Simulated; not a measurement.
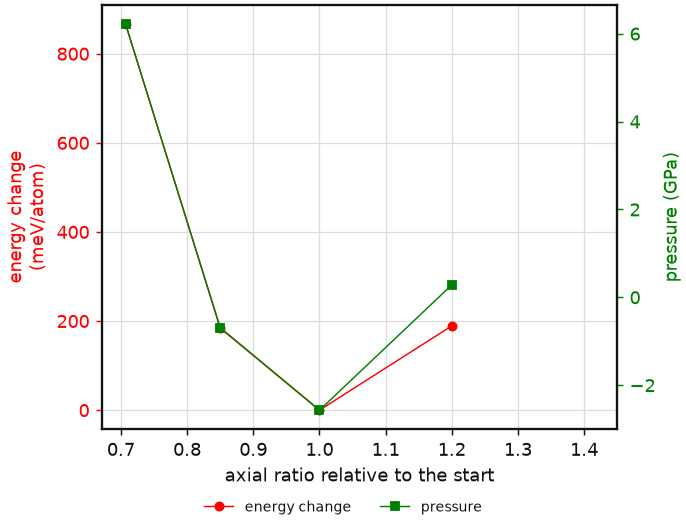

The picture above shows the energy change and pressure against relative axial ratio for YZn, space group Fm-3m (No. 225).

Structure:
```xyz
2
Lattice="0.0000 2.9630 2.9630 2.9630 0.0000 2.9630 2.9630 2.9630 0.0000" Properties=species:S:1:pos:R:3 pbc="T T T"
Y     0.0000    0.0000    0.0000
Zn    2.9630    2.9630    2.9630
```

Method: deformation of a crystal at fixed volume, lengths along the axis scaled against those across it, fractional coordinates fixed, by plane-wave density functional theory with PAW datasets, free energies less that of the undisturbed cell, pressure positive in compression; scalar-relativistic. Level: PBEsol, no spin polarisation.

wave cutoff 420 eV; k mesh 16×16×16; occupations Gaussian; smearing width 0.15 eV; k shift (0, 0, 0) (mesh steps); start as given; path tetragonal; axis direction (0, 0, 1) (Cartesian unit vector).

The point at relative axial ratio 1.414 is left out of the plot. What does the calculation give there?

```
axial ratio relative to the start  energy change (meV/atom)  pressure (GPa)
                            1.414                       591           6.786
```

Keep in mind: reference crystal is not relaxed.

Timing: 5 of the runs behind this (PBEsol single point; inputs of 2 atoms) took 5.1 to 14 s of wall time each (median 12 s), on one thread (processor not recorded). The program was a development build.
